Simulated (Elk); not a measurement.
Band-structure calculation, with input and output: Sb$_{2}$Au (part 2 of 2)

The same run, continued: Sb$_{2}$Au (Fm-3m, 3 atoms in the cell); DFT, LDA (Perdew-Wang), all-electron APW+lo, speed of light scaled, Dirac cores, scalar-relativistic bands with second-variational spin-orbit coupling (Elk 11.2.3 (patched build)); R·Gmax 7.5, 8×8×8 k-mesh. The structure derives from an entry of the Crystallography Open Database. It belongs to a series of runs on one base structure; here: speed of light scaled by 1.3.

Geometry of the input (Å; fractional positions):
```
0.0000  3.3280  3.3280
3.3280  0.0000  3.3280
3.3280  3.3280  0.0000
Sb 0.2500  0.2500  0.2500
Sb 0.7500  0.7500  0.7500
Au 0.0000  0.0000  0.0000
```

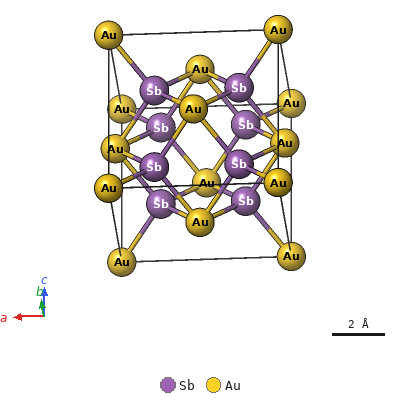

*The structure (ball-and-stick view of the cell 4 times as large as that of the calculation, set on its symmetry axes, seen at an oblique angle). An atom can appear more than once, as a periodic image.*

**INFO.OUT, continued**
```
Charges :
 core                        :    120.0000000
 valence                     :    61.00000000
 interstitial                :    5.823306144
 muffin-tins (core leakage)
  species : 1 (Sb)
   atom 1                    :    48.75858314     (  0.1578215399E-02)
   atom 2                    :    48.75858314     (  0.1578215399E-02)
  species : 2 (Au)
   atom 1                    :    77.65952757     (  0.4174320937E-03)
 total in muffin-tins        :    175.1766939
 total calculated charge     :    180.9961897
 total charge                :    181.0000000
 error                       :   0.3810332973E-02

Moments :
 interstitial                :   0.8123488781E-26 -0.3207946703E-24  0.5467453003E-24
 muffin-tins
  species : 1 (Sb)
   atom 1                    :  -0.2683860893E-20  0.6082100282E-20 -0.5045230325E-20
   atom 2                    :  -0.2683860893E-20  0.6082100282E-20 -0.5045230325E-20
  species : 2 (Au)
   atom 1                    :   0.7237884353E-23 -0.1388109702E-22  0.1848787903E-22
 total in muffin-tins        :  -0.5360483902E-20  0.1215031947E-19 -0.1007197277E-19
 total moment                :  -0.5360475779E-20  0.1214999867E-19 -0.1007142603E-19

RMS change in Kohn-Sham potential (target) :   0.1172929938     (  0.1000000000E-05)
Absolute change in total energy (target)   :   0.7789912782     (  0.1000000000E-04)

[... loops left out ...]

┌──────────────────┐
│ Loop number : 16 │
└──────────────────┘

Energies :
 Fermi                       :     0.29506978211754
 sum of occupied eigenvalues :     -19018.181702402
 electron kinetic            :      33128.173163447
 core electron kinetic       :      31936.062540084
 Coulomb                     :     -63774.374313940
 Coulomb potential           :     -51255.080008547
 nuclear-nuclear             :     -2824.6649209708
 electron-nuclear            :     -70702.592837378
 Hartree                     :      9752.8834444087
 Madelung                    :     -38146.834309666
 xc potential                :     -891.27485730182
 xc effective B-field        :    -0.71407472977895E-09
 external B-field            :      0.0000000000000
 exchange                    :     -653.70855074908
 correlation                 :     -18.032453327254
 electron entropic           :    -0.43695010821930E-03
 total energy                :     -31317.942591519
 (external B-field energy excluded from total)

Charges :
 core                        :    120.0000000
 valence                     :    61.00000000
 interstitial                :    5.612574018
 muffin-tins (core leakage)
  species : 1 (Sb)
   atom 1                    :    48.67171454     (  0.1536588560E-02)
   atom 2                    :    48.67171454     (  0.1536588560E-02)
  species : 2 (Au)
   atom 1                    :    78.04399690     (  0.3790224624E-03)
 total in muffin-tins        :    175.3874260
 total calculated charge     :    180.9963226
 total charge                :    181.0000000
 error                       :   0.3677402586E-02

Moments :
 interstitial                :   0.2334577529E-22  0.2921921159E-23  0.5403149801E-24
 muffin-tins
  species : 1 (Sb)
   atom 1                    :  -0.2993955106E-20  0.5311930884E-20 -0.8188369598E-21
   atom 2                    :  -0.2993955106E-20  0.5311930884E-20 -0.8188369598E-21
  species : 2 (Au)
   atom 1                    :   0.2489244778E-22  0.2631946151E-22 -0.3121380144E-23
 total in muffin-tins        :  -0.5963017764E-20  0.1065018123E-19 -0.1640795300E-20
 total moment                :  -0.5939671989E-20  0.1065310315E-19 -0.1640254985E-20

RMS change in Kohn-Sham potential (target) :   0.2246405297E-07 (  0.1000000000E-05)
Absolute change in total energy (target)   :   0.2954624506E-05 (  0.1000000000E-04)

Convergence targets achieved

┌──────────────────┐
│ Loop number : 17 │
└──────────────────┘

Energies :
 Fermi                       :     0.29506976907076
 sum of occupied eigenvalues :     -19018.181704735
 electron kinetic            :      33128.173160826
 core electron kinetic       :      31936.062538235
 Coulomb                     :     -63774.374313395
 Coulomb potential           :     -51255.080008273
 nuclear-nuclear             :     -2824.6649209708
 electron-nuclear            :     -70702.592836747
 Hartree                     :      9752.8834443220
 Madelung                    :     -38146.834309259
 xc potential                :     -891.27485728795
 xc effective B-field        :    -0.71407339200162E-09
 external B-field            :      0.0000000000000
 exchange                    :     -653.70855074216
 correlation                 :     -18.032453327490
 electron entropic           :    -0.43695008422029E-03
 total energy                :     -31317.942593589
 (external B-field energy excluded from total)

Charges :
 core                        :    120.0000000
 valence                     :    61.00000000
 interstitial                :    5.612574038
 muffin-tins (core leakage)
  species : 1 (Sb)
   atom 1                    :    48.67171456     (  0.1536588568E-02)
   atom 2                    :    48.67171456     (  0.1536588568E-02)
  species : 2 (Au)
   atom 1                    :    78.04399685     (  0.3790224516E-03)
 total in muffin-tins        :    175.3874260
 total calculated charge     :    180.9963226
 total charge                :    181.0000000
 error                       :   0.3677402610E-02

Moments :
 interstitial                :   0.2918744178E-22 -0.1164611194E-21  0.6003523879E-22
 muffin-tins
  species : 1 (Sb)
   atom 1                    :  -0.1690052141E-20  0.1268963012E-19  0.2700318057E-21
   atom 2                    :  -0.1690052141E-20  0.1268963012E-19  0.2700318057E-21
  species : 2 (Au)
   atom 1                    :  -0.1033251021E-22 -0.5581405335E-23 -0.2877075618E-23
 total in muffin-tins        :  -0.3390436792E-20  0.2537367883E-19  0.5371865357E-21
 total moment                :  -0.3361249350E-20  0.2525721771E-19  0.5972217745E-21

┌──────────────────────────────┐
│ Self-consistent loop stopped │
└──────────────────────────────┘

Warning : core states of species 1 leak from the muffin-tin :   0.1536588568E-02

Warning : core states of species 2 leak from the muffin-tin :   0.3790224516E-03

Wrote STATE.OUT
```

**File EFG.OUT**
```
(electric field gradient tensor is in Cartesian coordinates)


Species :    1 (Sb), atom :    1

 EFG tensor :
 -0.4796229956E-16  0.1649426914E-15 -0.8251342230E-16
  0.1649426914E-15  0.5726177925E-16 -0.7779887932E-16
 -0.8251342230E-16 -0.7779887932E-16 -0.9299479694E-17
 trace :  -0.8474091755E-31
 eigenvalues :
 -0.1718626028E-15 -0.5810877349E-16  0.2299713763E-15


Species :    1 (Sb), atom :    2

 EFG tensor :
 -0.4705443509E-16  0.1847850284E-15 -0.1064267815E-15
  0.1847850284E-15  0.5405023450E-16 -0.9697406323E-16
 -0.1064267815E-15 -0.9697406323E-16 -0.6995799407E-17
 trace :   0.7241496591E-31
 eigenvalues :
 -0.1930218153E-15 -0.7531840893E-16  0.2683402243E-15


Species :    2 (Au), atom :    1

 EFG tensor :
  0.9683788958E-16  0.1019236068E-15 -0.3248419132E-16
  0.1019236068E-15  0.1158839483E-16 -0.1377352307E-15
 -0.3248419132E-16 -0.1377352307E-15 -0.1084262844E-15
 trace :  -0.8258387602E-30
 eigenvalues :
 -0.2017785254E-15 -0.1642544791E-17  0.2034210702E-15
```

**File LINENGY.OUT**
```
Species : 1 (Sb), atom : 1
 APW functions :
  l = 0, energy derivative = 0 :   0.1500000000
  l = 1, energy derivative = 0 :   0.1500000000
  l = 2, energy derivative = 0 :   0.1500000000
  l = 3, energy derivative = 0 :   0.1500000000
  l = 4, energy derivative = 0 :   0.1500000000
  l = 5, energy derivative = 0 :   0.1500000000
  l = 6, energy derivative = 0 :   0.1500000000
  l = 7, energy derivative = 0 :   0.1500000000
  l = 8, energy derivative = 0 :   0.1500000000
 local-orbital functions :
  l.o. = 1, l = 0, energy derivative = 0 :   0.1500000000
  l.o. = 1, l = 0, energy derivative = 1 :   0.1500000000
  l.o. = 2, l = 1, energy derivative = 0 :   0.1500000000
  l.o. = 2, l = 1, energy derivative = 1 :   0.1500000000
  l.o. = 3, l = 2, energy derivative = 0 :   0.1500000000
  l.o. = 3, l = 2, energy derivative = 1 :   0.1500000000
  l.o. = 4, l = 2, energy derivative = 0 :   0.1500000000
  l.o. = 4, l = 2, energy derivative = 0 :  -0.8115147517
  l.o. = 5, l = 0, energy derivative = 0 :   0.1500000000
  l.o. = 5, l = 0, energy derivative = 0 :   0.2620770156

Species : 1 (Sb), atom : 2
 APW functions :
  l = 0, energy derivative = 0 :   0.1500000000
  l = 1, energy derivative = 0 :   0.1500000000
  l = 2, energy derivative = 0 :   0.1500000000
  l = 3, energy derivative = 0 :   0.1500000000
  l = 4, energy derivative = 0 :   0.1500000000
  l = 5, energy derivative = 0 :   0.1500000000
  l = 6, energy derivative = 0 :   0.1500000000
  l = 7, energy derivative = 0 :   0.1500000000
  l = 8, energy derivative = 0 :   0.1500000000
 local-orbital functions :
  l.o. = 1, l = 0, energy derivative = 0 :   0.1500000000
  l.o. = 1, l = 0, energy derivative = 1 :   0.1500000000
  l.o. = 2, l = 1, energy derivative = 0 :   0.1500000000
  l.o. = 2, l = 1, energy derivative = 1 :   0.1500000000
  l.o. = 3, l = 2, energy derivative = 0 :   0.1500000000
  l.o. = 3, l = 2, energy derivative = 1 :   0.1500000000
  l.o. = 4, l = 2, energy derivative = 0 :   0.1500000000
  l.o. = 4, l = 2, energy derivative = 0 :  -0.8115147517
  l.o. = 5, l = 0, energy derivative = 0 :   0.1500000000
  l.o. = 5, l = 0, energy derivative = 0 :   0.2620770156

Species : 2 (Au), atom : 1
 APW functions :
  l = 0, energy derivative = 0 :   0.1500000000
  l = 1, energy derivative = 0 :   0.1500000000
  l = 2, energy derivative = 0 :   0.1500000000
  l = 3, energy derivative = 0 :   0.1500000000
  l = 4, energy derivative = 0 :   0.1500000000
  l = 5, energy derivative = 0 :   0.1500000000
  l = 6, energy derivative = 0 :   0.1500000000
  l = 7, energy derivative = 0 :   0.1500000000
  l = 8, energy derivative = 0 :   0.1500000000
 local-orbital functions :
  l.o. = 1, l = 0, energy derivative = 0 :   0.1500000000
  l.o. = 1, l = 0, energy derivative = 1 :   0.1500000000
  l.o. = 2, l = 1, energy derivative = 0 :   0.1500000000
  l.o. = 2, l = 1, energy derivative = 1 :   0.1500000000
  l.o. = 3, l = 2, energy derivative = 0 :   0.1500000000
  l.o. = 3, l = 2, energy derivative = 1 :   0.1500000000
  l.o. = 4, l = 3, energy derivative = 0 :   0.1500000000
  l.o. = 4, l = 3, energy derivative = 1 :   0.1500000000
  l.o. = 5, l = 3, energy derivative = 0 :   0.1500000000
  l.o. = 5, l = 3, energy derivative = 0 :   -2.843582416
  l.o. = 6, l = 1, energy derivative = 0 :   0.1500000000
  l.o. = 6, l = 1, energy derivative = 0 :   -1.759478421
  l.o. = 7, l = 2, energy derivative = 0 :   0.1500000000
  l.o. = 7, l = 2, energy derivative = 0 :   0.1148036693
  l.o. = 8, l = 3, energy derivative = 0 :   0.1500000000
  l.o. = 8, l = 3, energy derivative = 1 :   0.1500000000
  l.o. = 8, l = 3, energy derivative = 2 :   0.1500000000
```

**Results in brief**

| quantity | value |
| --- | --- |
| outcome | converged |
| space group (tolerance 0.01 Å) | Fm-3m (225) |
| total energy | −31317.942594 hartree |
| Fermi energy | 0.295070 hartree |
| electronic character | metal |
| hardware | 1 thread of Intel Xeon (Granite Rapids), 32 GiB of memory available, shared host |
| wall time | 5.1 min |
| peak memory | 0.13 GiB |

Warnings of the run: spin-orbit splittings by the second variation are low, by 9 per cent in xenon's p shell and 22 in radon's: local-orbitals by j (lorbdm 7 and 8, zora) mend levels alone; core states of species 1 leak from the muffin-tin; core states of species 2 leak from the muffin-tin.
